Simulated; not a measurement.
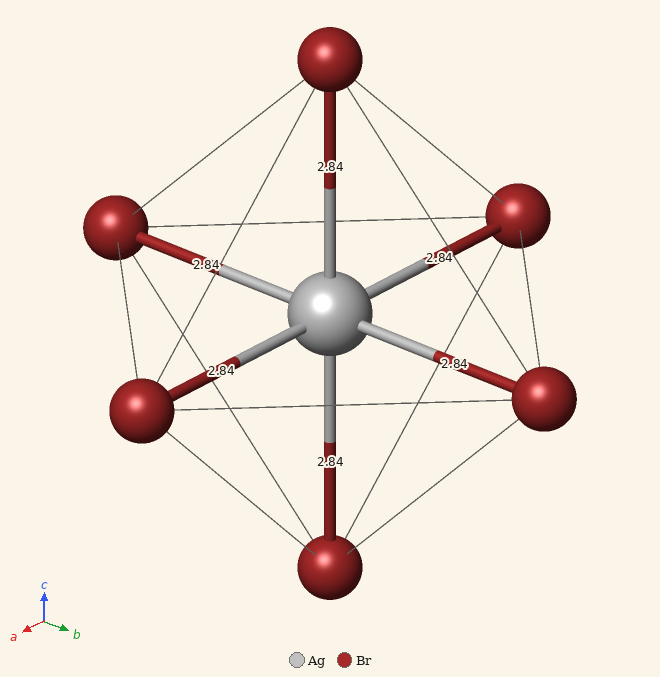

The AgBr6 unit about Ag in AgBr. Origin: the end point of a relaxation with the program, DFT, PBEsol, plane waves, PAW.

AgBr, space group Fm-3m (No. 225), a = 5.674 Å, b = 5.674 Å, c = 5.674 Å, α = 90.00°, β = 90.00°, γ = 90.00°

```json
{"site": "Ag", "Wyckoff": "4a", "x": "0.0000", "y": "0.0000", "z": "0.0000"}
{"site": "Br", "Wyckoff": "4b", "x": "0.5000", "y": "0.0000", "z": "0.0000"}
```

> Compute the usual distortion measures of this polyhedron.

It is closest to the octahedron.

```tsv
measure	value
mean bond length	2.837 Å
bond-length distortion index (Baur)	0.000
effective coordination number (Hoppe)	6.00
shape measure against the octahedron	0.00
shape measure against the trigonal prism	16.74
centre off the ligands' centroid by	0.00 Å
polyhedral volume	30.45 Å³
quadratic elongation	1.000
bond-angle variance	0.0 deg²
```

Timing: the PBEsol relaxation behind this (2 atoms in its input) took 1.9 s of wall time on 2 threads of Intel Xeon 6975P-C (Granite Rapids). The host was shared, so the time is rough. The program was a development build.
